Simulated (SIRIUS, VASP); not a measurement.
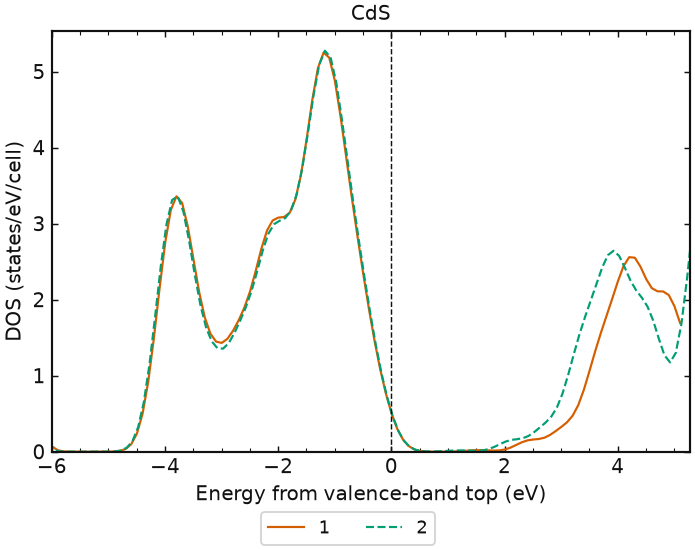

Total densities of states of wurtzite CdS, space group P6_3mc (No. 186), 4 atoms in the cell (a = 4.150 Å, c = 6.737 Å (hexagonal axes)), by two methods on the same cell. The DOS curves are built from the levels of the k mesh with Gaussians 0.55 eV wide, which also blur the band edges; ripples of that width can come from the mesh. Each is counted from its own valence-band top.

Which curve is which? The methods: MS2 (VASP), PBE (SIRIUS LAPW).

1 is MS2 (VASP); 2 is PBE (SIRIUS LAPW). MS2 (VASP) gives a gap of 1.55 eV and PBE (SIRIUS LAPW) gives a gap of 1.19 eV.

Settings. MS2 (VASP): VASP PAW PBE potentials, release 64 (Cd, S), no spin polarisation, no spin-orbit coupling, 7×7×4 k mesh, 520 eV cutoff, Fermi-Dirac smearing of 0.05 eV (VASP). PBE (SIRIUS LAPW): all-electron FP-LAPW (ZORA valence), no spin polarisation, no spin-orbit coupling, 7×7×4 k mesh, Fermi-Dirac smearing of 0.05 eV (SIRIUS 7.12.0).

Gaps are the smallest over all k points computed. The two runs differ in program as well. LDA, GGA and most meta-GGA functionals understate gaps. MS2 (VASP): the PAW data sets were made with another functional.

Wall times: PBE band structure in SIRIUS, 2.8 min on one thread of AMD EPYC 7B13 (Zen 3). The times give a sense of scale, and aren't a controlled comparison. The hosts were shared, so the times are rough.
